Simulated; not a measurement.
GeSe

Input

```
crystal:
  lattice:
    - [0.0, 2.8084536552, 2.8084536552]
    - [2.8084536552, 0.0, 2.8084536552]
    - [2.8084536552, 2.8084536552, 0.0]
  atoms:
    - { symbol: Ge, position: [0.0, 0.0, 0.0] }
    - { symbol: Se, position: [0.5, 0.5, 0.5] }
basis:
  ecutwfc: 650.0
kpoints:
  mp_grid: { grid: [10, 10, 10] }
hamiltonian:
  xc: pbe
  dispersion: d3bj
scf:
  occupations: { method: gaussian, width: 0.03 }
output:
  forces: true
  stress: true
  eigenvalues: true
  write_density: true
  write_potential: true
  elf: true
  volumetric_format: npy
```

Run with:

```sh
dft run input.yaml --threads 1 --pin off --max-ram 2560MiB --backend cpu --events-out ev --progress --plain --runs-dir out
```

Below, planes, directions and counts refer to the conventional cell (a = 5.62 Å, b = 5.62 Å, c = 5.62 Å, α = 90.00°, β = 90.00°, γ = 90.00°).

Space group Fm-3m; a structure from a database of computed crystals, not necessarily the ambient phase.

Theory: DFT PBE+D3(BJ), scalar-relativistic, plane waves, PAW.

In a PAW calculation such maps are meaningful between the atoms, not at the nuclei.

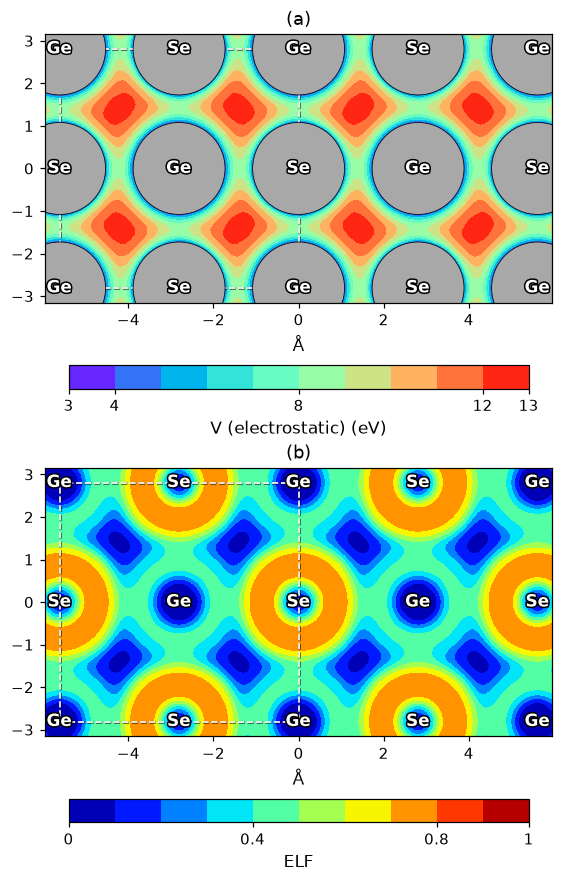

Figure 1. (a) electrostatic potential (local pseudopotential plus Hartree) felt by an electron; (b) electron localisation function on the (001) plane of the conventional cell. Grey discs cover the atomic cores in the potential map.

Read the bonding off the picture.

The plane passes through Ge and Se nuclei.
Ge–Se (2.81 Å): the ELF is about 0.50 at the midpoint.
Outside the cores the potential energy rises away from the atoms and is highest about 2.0 Å from the nearest atoms; its zero is arbitrary.

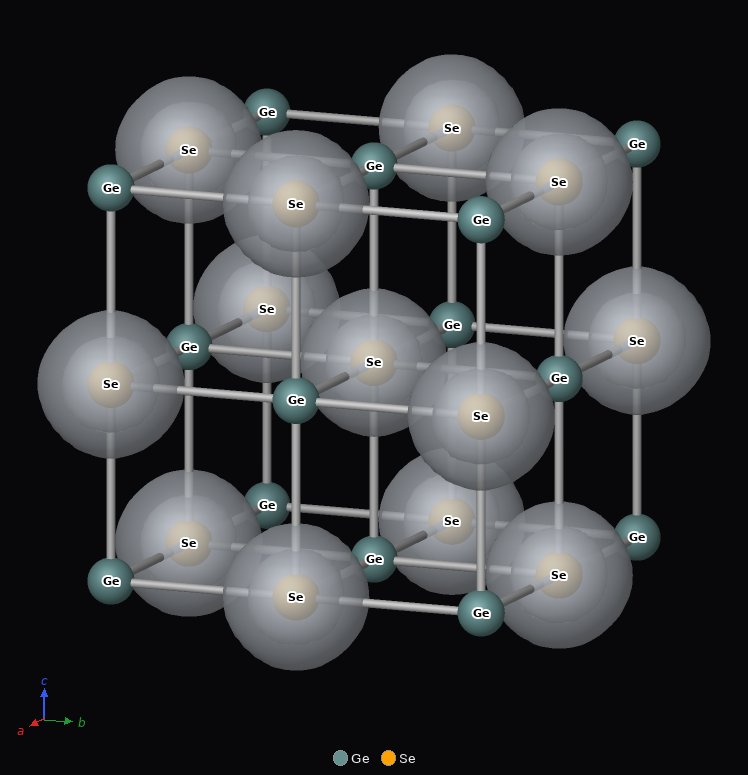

Figure 2. Isosurface of the electron localisation function at 0.75 (grey), seen slightly off an axis. Core shells and regions of very low density are left out. Sticks mark near contacts.

What do the ELF domains correspond to?

At this value the surface marks out four regions wrapped around Se (the valence shell of each), counted in one cell of 8 atoms. Any copies at cell faces, edges or corners count once.

Run time: the PBE+D3(BJ) single point behind this (2 atoms in its input) took 10 s (wall time) on one thread of Intel Xeon at 2.5 GHz (Skylake/Cascade Lake), with a peak memory of 0.42 GiB. The host was shared, so the time is rough. The program was a development build.
